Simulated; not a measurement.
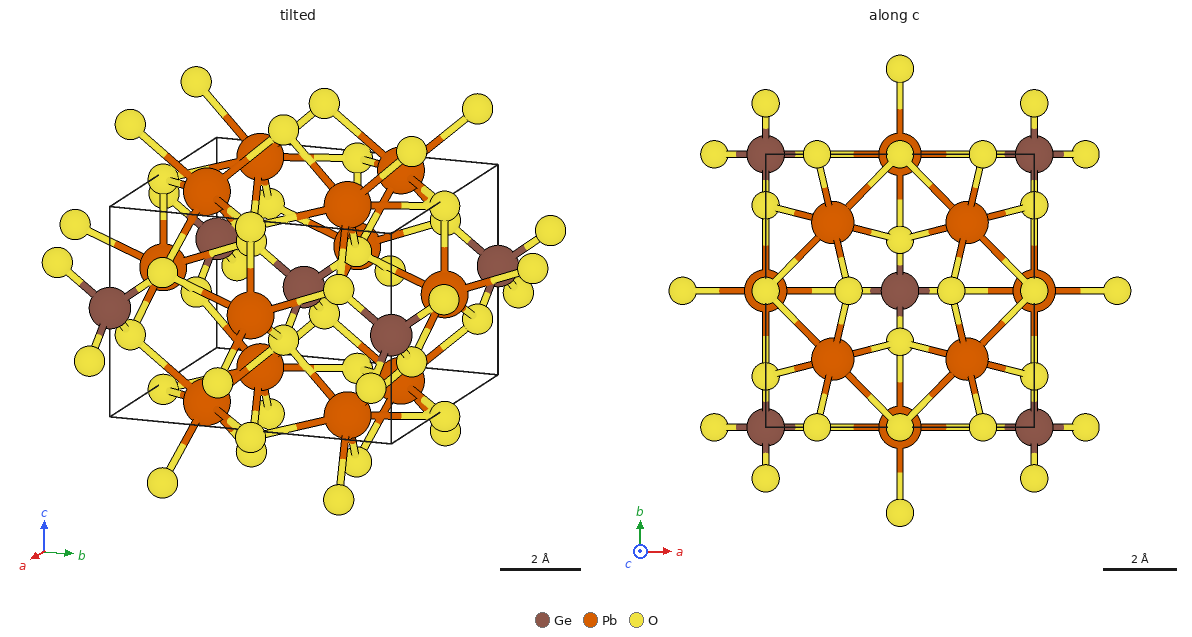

Crystal structure, ball-and-stick style, seen slightly off an axis and along the c axis. The box is the conventional unit cell; atoms on or close to its faces, edges and corners are drawn wherever they repeat. A few atoms beyond the faces are included.

Cell constants: a = 7.43 Å, b = 7.55 Å, c = 5.44 Å, α = 90.00°, β = 90.00°, γ = 90.00°.

The composition is GePb3O5.

> State the lattice type.

Base-centred orthorhombic.

> Identify the space group.

Cmm2 (No. 35).

> Describe the connectivity.

The bonds build a three-dimensional framework.

Starting structure: a structure listed in the Materials Project. Earlier steps of the study, as a rule a relaxation of our own, may have changed the cell and positions, so they can lie some per cent off the listed ones. The program was used for an electronic-structure calculation on it.

Run time: the PBE0 single point behind this (9 atoms in its input) needed 9.1 min of wall time on 4 threads of Intel Xeon at 2.5 GHz (Skylake/Cascade Lake), with a peak memory of 3.8 GiB. The host was shared, and the program was a development build.
